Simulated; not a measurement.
```cif
data_structure
_symmetry_space_group_name_H-M 'P 1'
_symmetry_Int_Tables_number 1
_cell_length_a 3.8999
_cell_length_b 3.8999
_cell_length_c 12.5902
_cell_angle_alpha 90.000
_cell_angle_beta 90.000
_cell_angle_gamma 90.000
_cell_volume 191.48
loop_
_atom_site_label
_atom_site_type_symbol
_atom_site_fract_x
_atom_site_fract_y
_atom_site_fract_z
_atom_site_occupancy
Sr1 Sr 0.50000 0.50000 0.14176 1
Sr2 Sr 0.00000 0.00000 0.64176 1
La1 La 0.00000 0.00000 0.35792 1
La2 La 0.50000 0.50000 0.85792 1
Ga1 Ga 0.00000 0.00000 0.00459 1
Ga2 Ga 0.50000 0.50000 0.50459 1
O1 O 0.00000 0.50000 0.49491 1
O2 O 0.50000 0.00000 0.99491 1
O3 O 0.50000 0.00000 0.49491 1
O4 O 0.00000 0.50000 0.99491 1
O5 O 0.50000 0.50000 0.33508 1
O6 O 0.00000 0.00000 0.83508 1
O7 O 0.00000 0.00000 0.17082 1
O8 O 0.50000 0.50000 0.67082 1
```

Space group I4mm. The cell comes from a database of computed structures, not from a measurement.

All numbers below come from an electronic-structure code, DFT PBE, scalar-relativistic, plane waves, PAW.

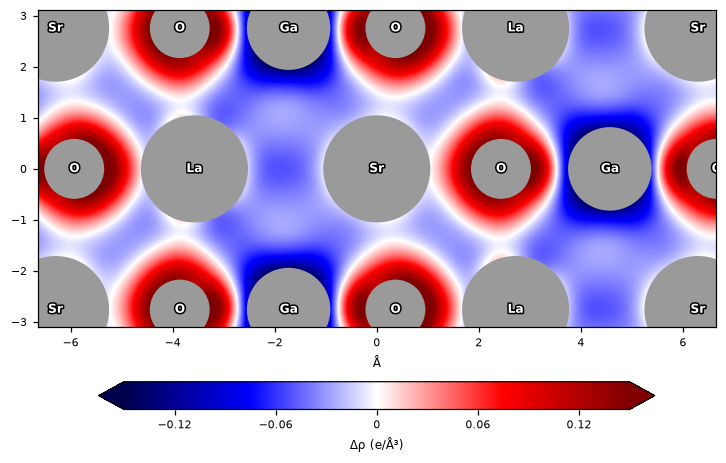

SrLaGaO4. Bonding charge density, ρ(crystal) − Σ ρ(neutral atoms): a map on the (11̄0) plane of the conventional cell, with grey discs over the atomic cores. Cores are masked to 1.0 Å (Sr), 1.0 Å (La), 0.8 Å (Ga) and 0.6 Å (O).

In a PAW calculation such maps are meaningful between the atoms, not at the nuclei.

### Read the map: where is density gained and where lost?

Ga–O (1.95 Å): Δρ is +0.03 e/Å³ at the midpoint (close to a masked core, so read it with care) (this contact isn't in the plane drawn).
La–O (2.36 Å): Δρ is +0.03 e/Å³ at the midpoint (close to a masked core, so read it with care).
O–Sr (2.43 Å): Δρ is +0.02 e/Å³ at the midpoint (close to a masked core, so read it with care).
Ga–Sr (3.25 Å): Δρ is −0.04 e/Å³ at the midpoint.
Over the whole cell, outside the masked cores, the largest gain lies at the edge of the masked core of O, and the largest loss lies at the edge of the masked core of Ga.
The rearranged charge, half the integral of |Δρ|, is about 0.28 e an atom.
Bader charges: Sr +1.55, La +2.04, Ga +1.87 and O −1.36 e.

### Does the calculation give a gap?

It is gapped, with a Kohn–Sham gap of 3.3 eV on the k-point mesh.

The run took 39 s on 2 threads of Arm Neoverse V1, with other jobs on the host, peak memory 0.47 GiB.
